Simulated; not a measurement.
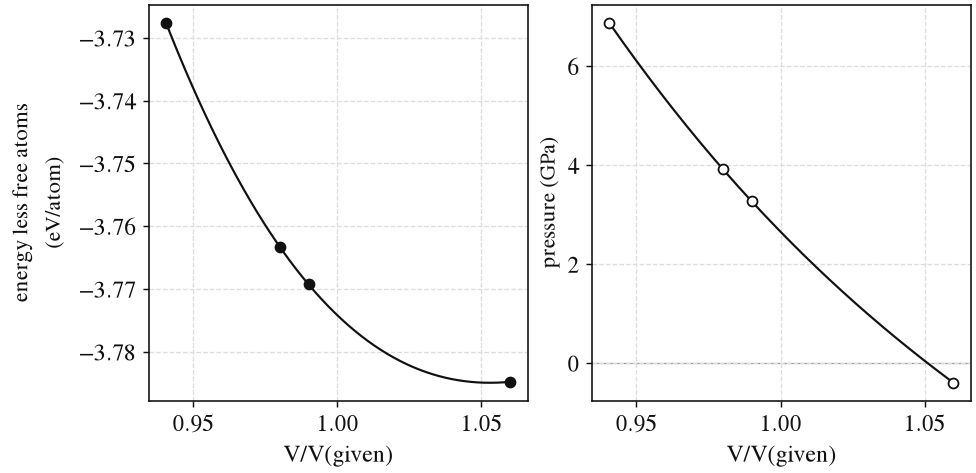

Caption: Energy less free atoms and pressure against V/V(given) for Sn, space group I4_1/amd (No. 141).

V(given) is 27.05 Å³/atom.

The energy less free atoms falls from −3.7276 eV/atom at V/V(given) 0.941 to −3.7848 eV/atom at 1.060. The pressure falls from 6.881 GPa at V/V(given) 0.941 to −0.404 GPa at 1.060, and changes sign near 1.052.

Method: periodic Kohn-Sham DFT of a crystal at fixed atoms, scaled to the stated factor times the given cell; pressure positive in compression, energy less spherical unpolarised free atoms. Level: PBE.

- method: all-electron LAPW
- relativity: scalar
- k mesh: 15×15×15
- occupations: Fermi–Dirac
- smearing width: 0.05 eV
- basis error target: 0.5 (meV/atom)
- nucleus: Gaussian

Cell as given: a = 4.420 Å, b = 4.420 Å, c = 4.420 Å, α = 97.44°, β = 97.44°, γ = 137.81°; 2 atoms.

Caveats: the atomic fractions, and in a volume scan the shape, are frozen while scaling, which makes layered, chain and framework solids too stiff.

Timing: 4 timed runs behind this (inputs of 2 atoms) needed 37 to 64 s of wall time each, on one thread of Arm Neoverse V2 or Intel Xeon 6975P-C (Granite Rapids). The hosts were shared with other jobs. The program was a development build.
